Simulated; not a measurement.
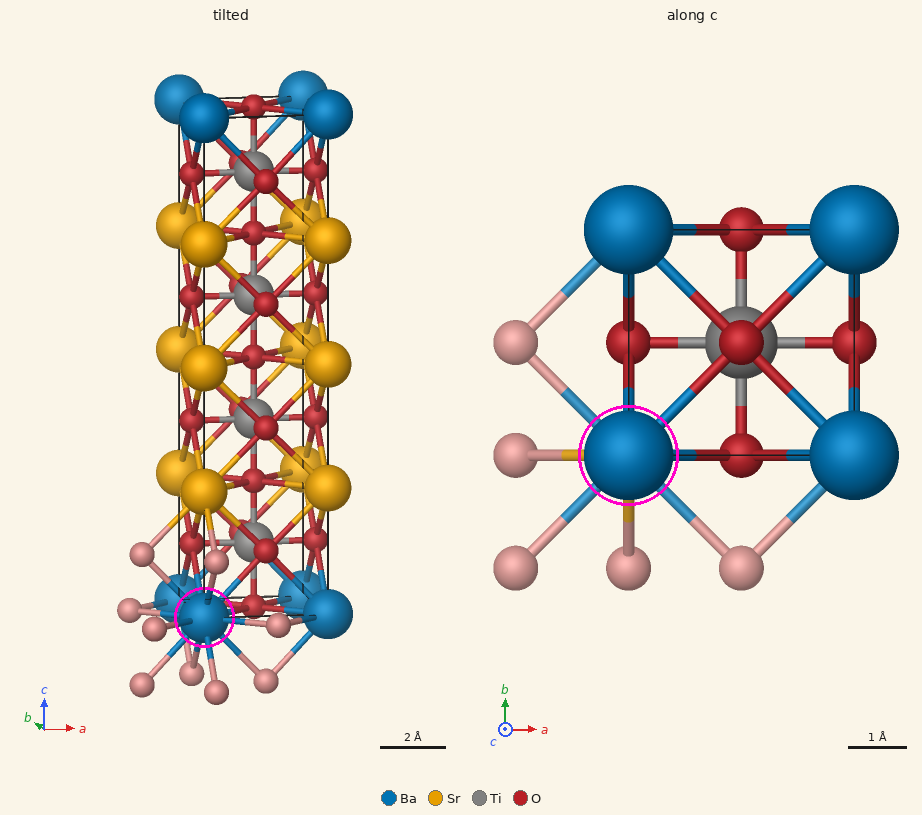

The figure gives a ball-and-stick picture of the atoms, viewed slightly off an axis and along the c axis. The edges of the conventional unit cell are marked. The neighbours of the ringed atom that lie outside the box are added in fainter colours.

The lattice constants are a = 3.929 Å, b = 3.929 Å, c = 15.716 Å, α = 90.00°, β = 90.00°, γ = 90.00°.

Question: Find the formula by counting the atoms in the cell.

Answer: BaSr3Ti4O12. The cell holds 1 Ba, 3 Sr, 4 Ti, 12 O, counting shared atoms by their share.

Question: What element is marked by the ring, and how is it coordinated?

Answer: It is the only barium atom in the cell, bonded to twelve O in a cuboctahedral arrangement at about 2.8 Å.

Question: Give the space group.

Answer: P4/mmm (No. 123).

Question: Describe the environment of the Ti atoms.

Answer: Each Ti has six O in an octahedral arrangement at about 1.9 to 2.0 Å.

Question: What extended units do the bonds make?

Answer: The bonds build a three-dimensional framework.

The starting point was a structure listed in the Materials Project. Earlier steps of the study, as a rule a relaxation of our own, may have changed the cell and positions, so they can lie some per cent off the listed ones. An electronic-structure calculation with the program was run on it.

The run behind this (20 atoms in its input, 3 SCF iterations) took 2.1 min on 4 threads of Intel Xeon at 2.5 GHz (Skylake/Cascade Lake), with a peak memory of 1.8 GiB. The command was `dft run input.yaml --threads 4 --pin off --max-ram 10240MiB --backend cpu --events-out ev --progress --plain --runs-dir out`. The host was shared with other jobs. The program was a development build.
